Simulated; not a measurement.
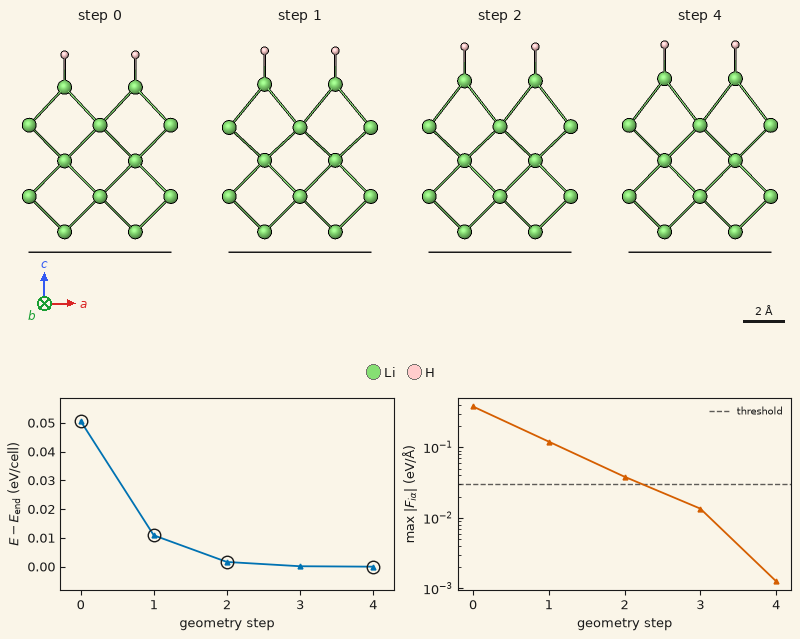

Frames of a constrained relaxation of a slab of composition Li5H (cut from the Im-3m phase), marked on the history of the run. Style: ball-and-stick. Shown: the 2 × 2 repeat of the cell, outlined in the plane, without the vacuum, along the b axis.

Case: H put at a top Li site. The slab is the (1 0 0) face of Li with H on it. 2 atoms are held fixed.

All numbers below come from DFT r2SCAN, scalar-relativistic, plane waves, PAW.

The input:
```yaml
crystal:
  lattice:
    - [3.4770929275, 0.0, 0.0]
    - [0.0, 3.4770929275, 0.0]
    - [0.0, 0.0, 25.9541858549]
  atoms:
    - { symbol: Li, position: [0.5, 0.5, 0.3275001592] }
    - { symbol: Li, position: [0.0, 0.0, 0.3944853644] }
    - { symbol: Li, position: [0.5, 0.5, 0.461723025] }
    - { symbol: Li, position: [0.0, 0.0, 0.5294185334] }
    - { symbol: Li, position: [0.5, 0.5, 0.6011143487] }
    - { symbol: H, position: [0.5, 0.5, 0.6627614375] }
basis:
  ecutwfc: 500
kpoints:
  mp_grid: { grid: [8, 8, 1] }
hamiltonian:
  xc: r2scan
scf:
  occupations: { method: gaussian, width: 0.1 }
output:
  forces: true
  eigenvalues: true
relax:
  adjacent_minimum: "off"
  f_tol: 0.03
  max_steps: 70
  constraints: [{ sites: [0, 1] }]
efield:
  axis: 3
  dipole_correction: true
```

Launched with:
```bash
dft run input.yaml --threads 1 --pin off --max-ram 3072MiB --backend cpu --events-out ev --progress --plain --runs-dir out
```

Q: What happens along the run?

A: The largest move is that of H6, 0.50 Å along the normal (+c). Largest moves by element: H 0.50 Å, Li 0.42 Å. The cell stays as it was. Near-neighbour distances that change, for instance: Li4–Li5 3.083 → 3.359 Å, Li5–H6 1.600 → 1.675 Å, Li3–Li4 3.022 → 3.006 Å, Li2–Li3 3.015 → 3.027 Å. After 4 geometry steps the energy has fallen by 50.6 meV per cell of the calculation. The largest force component left free by the constraints goes from 0.38 to 0.0013 eV/Å. From step 0 to 1: H6 moves most (0.19 Å), energy −39.7 meV per cell of the calculation. From step 1 to 2: H6 moves most (0.20 Å), energy −9.3 meV per cell of the calculation. From step 2 to 4: Li5 moves most (0.11 Å), energy −1.6 meV per cell of the calculation.

| step | E − E(0), meV/atom | largest force component, eV/Å |
| --- | --- | --- |
| 0 | 0.00 | 0.3791 |
| 1 | -6.62 | 0.1206 |
| 2 | -8.17 | 0.0383 |
| 3 | -8.41 | 0.0135 |
| 4 | -8.44 | 0.0013 |

Limits of the set-up: the periodic images lie only 3.5 Å apart, so the values are limited by the cell's size.

Timing: the r2SCAN relaxation behind this (6 atoms in its input) took 3 min on one thread (processor not recorded). The program was a development build.
